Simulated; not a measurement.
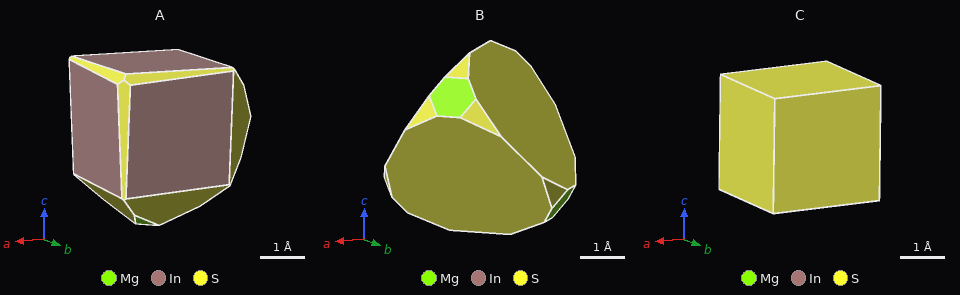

Computed Voronoi cells of the 3 sites of this structure, drawn to one scale and in one orientation; each face has the colour of the neighbour behind it.

MgIn2S4, space group Fd-3m:1 (No. 227), a = 10.892 Å, b = 10.892 Å, c = 10.892 Å, α = 90.00°, β = 90.00°, γ = 90.00°

```csv
site,Wyckoff,x,y,z
Mg,8b,0.0000,0.0000,0.5000
In,16c,0.1250,0.1250,0.1250
S,32e,0.3821,0.8821,0.3821
```

Source: coordinates from a relaxation with DFT, PAW plane waves, pbe.

> Which cell belongs to which site?

A is S (13 faces above 1 % of the solid angle, 25.0 Å³, facing In 50 %, S 26 %, Mg 24 %); B is Mg (8 faces above 1 % of the solid angle, 24.3 Å³, mostly facing S); C is In (6 faces above 1 % of the solid angle, 18.7 Å³, facing only S).

The run behind this (14 atoms in its input) took 2.7 min of wall time on 2 threads of Arm Neoverse N1, with a peak memory of 0.8 GiB. The host was shared, so the time is rough. The program was a development build.
